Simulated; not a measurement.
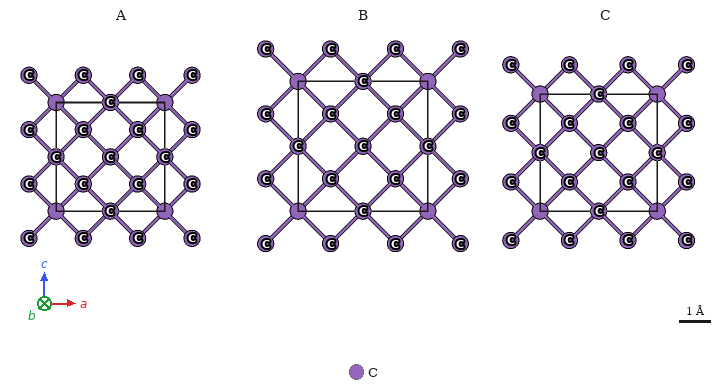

3 geometries from one relaxation of solid C (a generated structure, set up in Fd-3m) (coarse preliminary run), in shuffled order. Style: ball-and-stick. Shown: the conventional cell (4 times the calculation's cell), along the b axis. Lengths and directions refer to the drawn axes.

Case: Ge → C on all its sites, cell and atoms relaxed.

Method: DFT r2SCAN, scalar-relativistic, plane waves, PAW. Settings: plane-wave cutoff 500 eV; k-point mesh 8 × 8 × 8; occupations gaussian; smearing width 0.1 eV; no spin polarisation; cell and atoms relaxed; force threshold 0.05 eV/Å; at most 60 steps.

Q: Order the frames from highest to lowest energy.

A: B, C, A. They are steps 0, 2, 6, at +3.235 eV per cell of the calculation, +0.693 eV per cell of the calculation relative to the last. The atoms keep their places relative to the cell (all moves are under 0.005 Å). The volume changes by −41.2 %, with a = b = c 4.249 → 3.560 Å (−16.2 %). Near-neighbour distances that change, for instance: C–C 1.840 → 1.541 Å. The space group stays Fd-3m (No. 227). After 5 accepted moves (6 points after the start) the energy has fallen by 3.235 eV per cell of the calculation. All forces vanish by symmetry, so only the cell relaxes. The pressure goes from −83.55 to 0.15 GPa. The SCF was repeated once at an unchanged geometry on a basis and grid sized afresh for the cell, which shifted the energy by 4.1 meV per cell of the calculation at most.

Time and hardware: the r2SCAN cell relaxation behind this (2 atoms in its input) took 5.8 s of wall time on one thread of Arm Neoverse V2, with a peak memory of 0.31 GiB. Launch command: `dft run input.yaml --threads 1 --pin off --max-ram 2560MiB --backend cpu --events-out ev --progress --plain --runs-dir out`. The host was shared, and the program was a development build.
